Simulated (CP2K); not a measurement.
## Energy of CuF2 along an even scaling of the cell

System: CuF2 (3 atoms in the cell).
Method: Kohn-Sham DFT of a periodic cell, PBEsol, GTH-PBE with UZH-TZVP basis, no spin polarisation (CP2K 2026.2).

The 6 runs differ only in the geometry, by an even scaling of the cell at fixed fractional positions. The structure derives from a Materials Project entry.

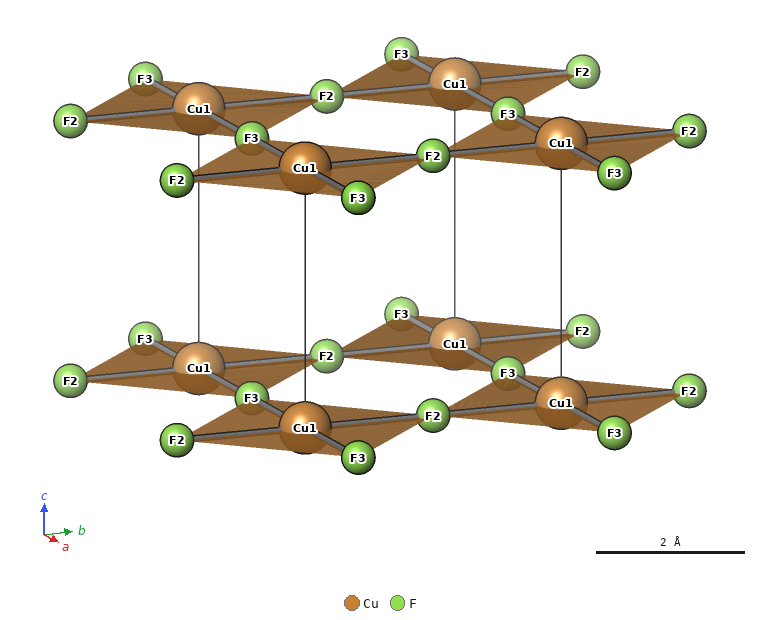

Figure 1. The structure of run 4 (polyhedral view of the cell of the calculation, seen slightly off an axis; polyhedra are completed across the faces of the cell; atoms are numbered from 1 in the order of the input). An atom can appear more than once, as a periodic image.

**Input of run 4**
```
&GLOBAL
  PROJECT cuf2_eos
  RUN_TYPE ENERGY_FORCE
  PRINT_LEVEL LOW
&END GLOBAL
&FORCE_EVAL
  METHOD QS
  STRESS_TENSOR ANALYTICAL
  &DFT
    BASIS_SET_FILE_NAME BASIS_MOLOPT_UZH
    POTENTIAL_FILE_NAME POTENTIAL_UZH
    WFN_RESTART_FILE_NAME previous-RESTART.kp
    &MGRID
      CUTOFF 750
      REL_CUTOFF 60
      NGRIDS 4
    &END MGRID
    &QS
      METHOD GPW
      EPS_DEFAULT 1.0E-10
    &END QS
    &KPOINTS
      SCHEME MONKHORST-PACK 7 7 7
      GAMMA_CENTERED T
      SYMMETRY T
      SYMMETRY_BACKEND SPGLIB
    &END KPOINTS
    &SCF
      SCF_GUESS RESTART
      EPS_SCF 1.0E-6
      MAX_SCF 100
      ADDED_MOS 15
      CHOLESKY OFF
      EPS_EIGVAL 1.0E-7
      &DIAGONALIZATION ON
        ALGORITHM STANDARD
      &END DIAGONALIZATION
      &MIXING ON
        METHOD BROYDEN_MIXING
        ALPHA 0.4
        BETA 1.5
        NBUFFER 8
      &END MIXING
      &SMEAR ON
        METHOD FERMI_DIRAC
        ELECTRONIC_TEMPERATURE 580.23
      &END SMEAR
    &END SCF
    &XC
      &XC_FUNCTIONAL
        &GGA_X_PBE_SOL
        &END GGA_X_PBE_SOL
        &GGA_C_PBE_SOL
        &END GGA_C_PBE_SOL
      &END XC_FUNCTIONAL
    &END XC
    &PRINT
      &KPOINTS ON
      &END KPOINTS
      &MULLIKEN ON
      &END MULLIKEN
      &MO ON
        ENERGIES T
        OCCUPATION_NUMBERS T
        &EACH
          QS_SCF 0
        &END EACH
        ADD_LAST NUMERIC
      &END MO
    &END PRINT
  &END DFT
  &SUBSYS
    &CELL
      ABC 3.7718263656 3.7718263656 3.6311951333
      ALPHA_BETA_GAMMA 90.0000000000 90.0000000000 90.0000000000
      PERIODIC XYZ
    &END CELL
    &COORD
      SCALED
      Cu  0.0000000000 0.0000000000 0.0000000000
      F   0.0000000000 0.5000000000 0.0000000000
      F   0.5000000000 0.0000000000 0.0000000000
    &END COORD
    &KIND Cu
      BASIS_SET TZVP-MOLOPT-PBE-GTH-q11
      POTENTIAL GTH-PBE-q11
    &END KIND
    &KIND F
      BASIS_SET TZVP-MOLOPT-PBE-GTH-q7
      POTENTIAL GTH-PBE-q7
    &END KIND
    &PRINT
      &ATOMIC_COORDINATES ON
      &END ATOMIC_COORDINATES
      &CELL ON
      &END CELL
      &SYMMETRY ON
      &END SYMMETRY
    &END PRINT
  &END SUBSYS
  &PRINT
    &FORCES ON
    &END FORCES
    &STRESS_TENSOR ON
    &END STRESS_TENSOR
  &END PRINT
&END FORCE_EVAL
```

Command:
```bash
OMP_NUM_THREADS=1 cp2k.psmp -i cuf2_eos.inp -o cuf2_eos.out
```

Lattice vectors (Å) and fractional positions of run 4:
```
   3.771826    0.000000    0.000000
   0.000000    3.771826    0.000000
   0.000000    0.000000    3.631195
Cu  0.000000  0.000000  0.000000
F   0.000000  0.500000  0.000000
F   0.500000  0.000000  0.000000
```

Run 2 differs from it as follows:
```diff
-      ABC 3.7718263656 3.7718263656 3.6311951333
+      ABC 3.6963695083 3.6963695083 3.5585516587
```

**Results, with one run withheld**

```csv
run,volume per atom (Å³),"free energy per atom, from the lowest run given (meV)",pressure (GPa)
1,15.869,7.43,3.63
2,16.207,?,?
3,16.545,0.00,0.04
4,17.220,6.05,−2.80
5,17.558,13.34,−3.98
6,17.895,22.86,−5.04
```

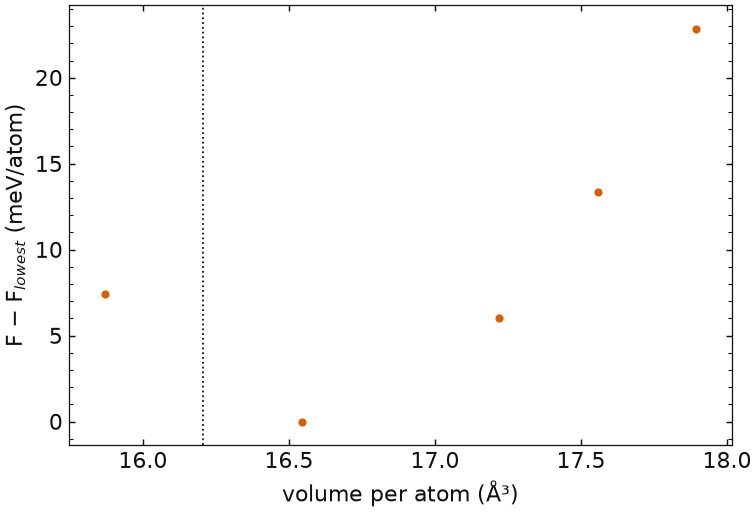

Figure 2. Free energy per atom of the runs given; the dotted line marks run 2.

Estimate the energy of run 2 from the others.

A cubic polynomial in V^(−2/3) (the Birch–Murnaghan form), fitted to the 5 runs given, misses them by at most 0.04 meV per atom. With x = V^(−2/3) − 0.15130 Å⁻², it reads F = 2.7 − 2024.4 x + 3.7558e+05 x² + 9.0511e+05 x³ (meV per atom). At run 2 it gives 1.81 meV per atom, and the run itself gives 1.83. The slope of the fit gives a pressure −dF/dV of 1.73 GPa there, and the run prints 1.73 GPa. The fit has its minimum at 16.552 Å³ per atom, where V d²F/dV² gives 78.1 GPa. Cell shape and fractional positions are held, so this is the stiffness under even scaling; the relaxed bulk modulus wasn't computed and can be far lower in a crystal of layers, chains or molecules like this one.

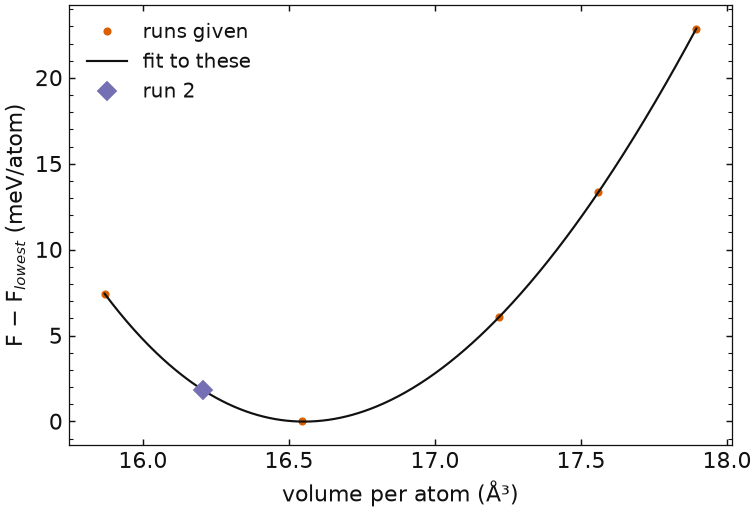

Figure 3. The fit and the withheld run.

**Some lines of the output (run 2)**
```
[...]
 CELL| Volume [angstrom^3]:                                            48.621016
 CELL_REF| Volume [angstrom^3]:                                        48.621016
                        Smear method:                                FERMI_DIRAC
  Step     Update method      Time    Convergence         Total energy    Change
  Fermi energy:                                                -0.02220972447728
  Total energy:                                               -95.99162513173151
  Total energy (extrapolated to T->0):                        -95.99148116537953
 MO| E(Fermi):           -0.022210 a.u.         -0.604357 eV
```

Notes: The run has no spin polarisation, so a magnetic state may lie lower.

Cost: 6 timed runs behind this (PBEsol single point; inputs of 3 atoms) took 33 to 69 s of wall time each (median 53 s), on one thread of Arm Neoverse V2. The hosts were shared with other jobs.
